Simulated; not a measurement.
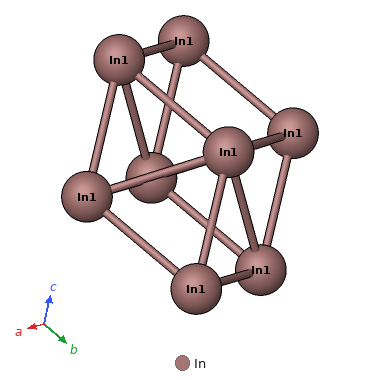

The system is In (I4/mmm, No. 139; 1 atom in the cell); the picture shows the reference structure. 
- The energy is mapped over two homogeneous strains (x along [1 0 0], y along [0 1 0], z along [0 0 1] of the conventional cell).
- First axis: engineering shear strain xy. Second axis: normal strain along z.
- Nothing is relaxed (symmetry fixes all fractional coordinates).
- The scan uses a 7 × 7 grid; 28 points were computed and 21 follow by symmetry.
- Points are written as (first, second).
- Energies: meV/atom, counted from the lowest grid point.
- Method: DFT PBE, scalar-relativistic, plane waves, PAW. Settings: cutoff 420 eV, k-mesh 18×18×18, gaussian smearing 0.15 eV, no spin polarisation.

Its coordinates:

```
CELL_PARAMETERS angstrom
-1.69511 1.69511 2.39209
1.69511 -1.69511 2.39209
1.69511 1.69511 -2.39209
ATOMIC_POSITIONS crystal
In 0.00000 0.00000 0.00000
```

The input of one point:

```yaml
crystal:
  lattice:
    - [-1.695106969, 1.695106969, 2.3920932114]
    - [1.695106969, -1.695106969, 2.3920932114]
    - [1.695106969, 1.695106969, -2.3920932114]
  atoms:
    - { symbol: In, position: [0.0, 0.0, 0.0] }
basis:
  ecutwfc: 420
kpoints:
  mp_grid: { grid: [18, 18, 18] }
hamiltonian:
  xc: pbe
scf:
  occupations: { method: gaussian, width: 0.15 }
output:
  forces: true
  stress: true
  eigenvalues: true
```

Range: engineering shear strain xy from −8.0 to 8.0 %; normal strain along z from −7.00 to 7.00 %.

Question: What will the energy surface look like?

Answer: The lowest grid point is at (0.0 %, 0.00 %). No other kind of well shows on this grid. The highest grid point, (−8.0 %, −7.00 %), lies 19.9 meV/atom above the lowest.

```
normal strain along z ↓, engineering shear strain xy →  −8.0  −5.3  −2.7   0.0   2.7   5.3   8.0
                                                  7.00  15.0  14.5  14.5  14.5  14.5  14.5  15.0
                                                  4.67   8.5   8.1   7.6   7.4   7.6   8.1   8.5
                                                  2.33   3.6   3.5   2.5   2.1   2.5   3.5   3.6
                                                  0.00   1.7   1.6   0.6   0.0   0.6   1.6   1.7
                                                 −2.33   3.9   3.8   2.9   2.3   2.9   3.8   3.9
                                                 −4.67   9.7   9.3   9.1   8.9   9.1   9.3   9.7
                                                 −7.00  19.9  19.1  19.3  19.7  19.3  19.1  19.9
```

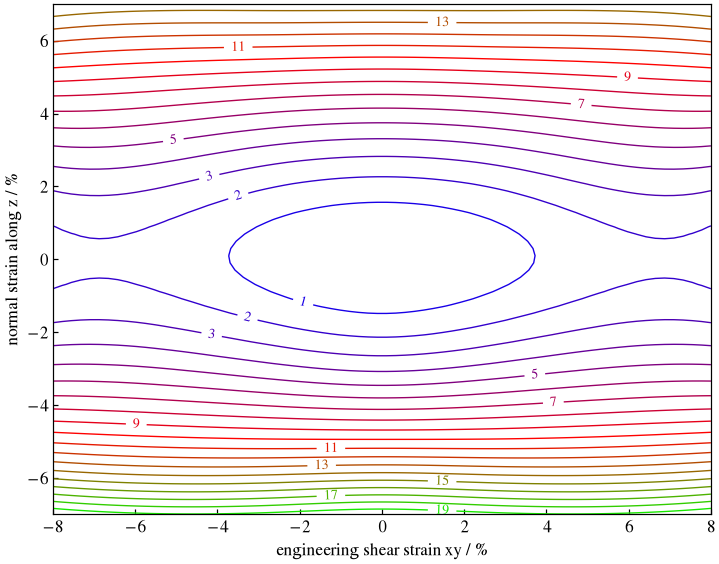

The picture shows contour lines labelled in meV/atom. Between grid points the surface is interpolated.

Each point was launched as `dft run input.yaml --threads 1 --pin off --max-ram 2048MiB --backend cpu --events-out ev --progress --plain --runs-dir out`. Time for the 28 points that were run: 6.6 min on 1 thread of Arm Neoverse V1, on a shared host.
